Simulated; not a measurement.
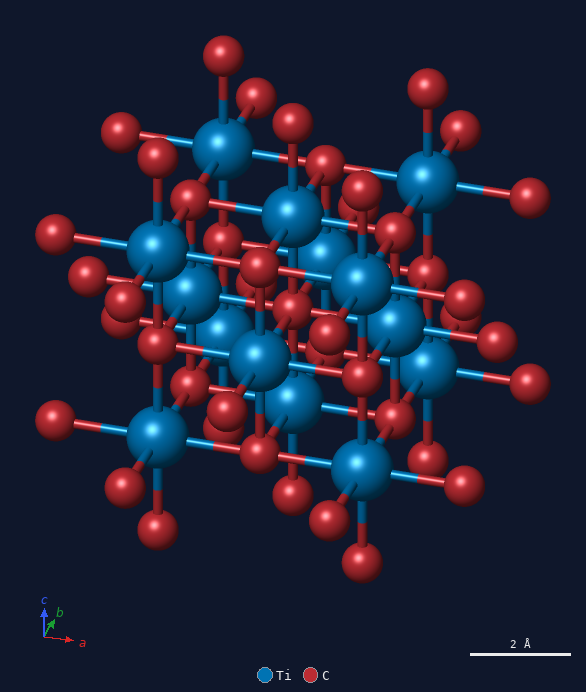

Reference structure: a symmetric starting cell of TiC. A ball-and-stick model of the conventional cell (4 times the calculation's cell), seen from a free direction. Lengths and directions refer to the drawn axes.

These are results of an electronic-structure code, DFT r2SCAN, scalar-relativistic, plane waves, PAW, not measurements. Set-up: plane-wave cutoff 500 eV; k-point mesh 16 × 16 × 16; occupations gaussian; smearing width 0.1 eV; no spin polarisation.

The variant: All lengths are scaled by −0.9 % (volume −2.6 %), the atoms keeping their fractional coordinates. No relaxation follows. The starting cell wasn't computed here and needn't be at equilibrium, so the pressure needn't be due to the change alone.

Input
```yaml
crystal:
  lattice:
    - [0.0, 2.1448486, 2.1448486]
    - [2.1448486, 0.0, 2.1448486]
    - [2.1448486, 2.1448486, 0.0]
  atoms:
    - { symbol: Ti, position: [0.0, 0.0, 0.0] }
    - { symbol: C, position: [0.5, 0.5, 0.5] }
basis:
  ecutwfc: 500
kpoints:
  mp_grid: { grid: [16, 16, 16] }
hamiltonian:
  xc: r2scan
scf:
  occupations: { method: gaussian, width: 0.1 }
output:
  forces: true
  stress: true
  eigenvalues: true
```

Launched with:
```bash
dft run input.yaml --threads 1 --pin off --max-ram 1331MiB --backend cpu --events-out ev --progress --plain --runs-dir out
```

What does the calculation give for the changed structure?

The pressure is 7.3 GPa (not all of it need come from the change, since the unchanged cell can be under pressure at this level too). All forces vanish by symmetry. Some distances before and after: C–Ti 2.164 → 2.145 Å. The space group stays Fm-3m (No. 225).

Cost: the r2SCAN single point behind this (2 atoms in its input) needed 9.3 s (wall time) on one thread (processor not recorded). The program was a development build.
